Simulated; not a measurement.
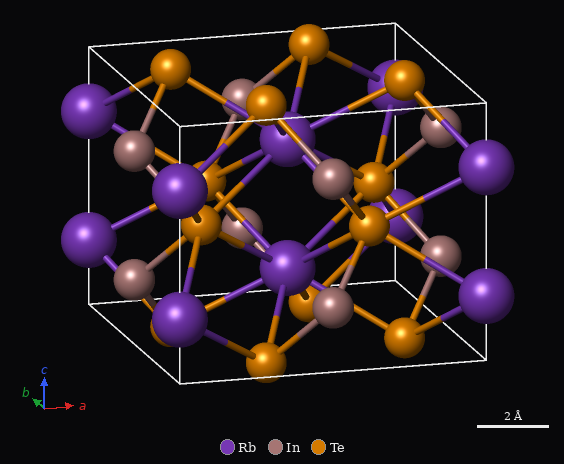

Drawn in the ball-and-stick manner and seen slightly off an axis. The frame is the conventional unit cell; atoms at its boundary are shown with their periodic copies.

A stick is drawn for In–Te up to 3.61 Å, Rb–Te up to 4.65 Å (cut-off distances).

The composition is RbInTe2.

> Which atoms are bonded to Te?

Each Te has four Rb and two In (about 3.9 Å to Rb, 2.9 Å to In).

> In how many dimensions do the bonds extend?

With all bonds counted the structure is a three-dimensional framework. Leaving out the bonds to Rb, what remains is InTe2 chains along [001].

Origin of the cell: a structure listed in the Materials Project. The geometry was optimised with the program, DFT PBE, scalar-relativistic, plane waves, PAW.

The PBE cell relaxation behind this (8 atoms in its input) took 31 s (wall time) on 4 threads of AMD EPYC 9R14 (Zen 4), with a peak memory of 1.1 GiB. The host was shared, and the program was a development build.
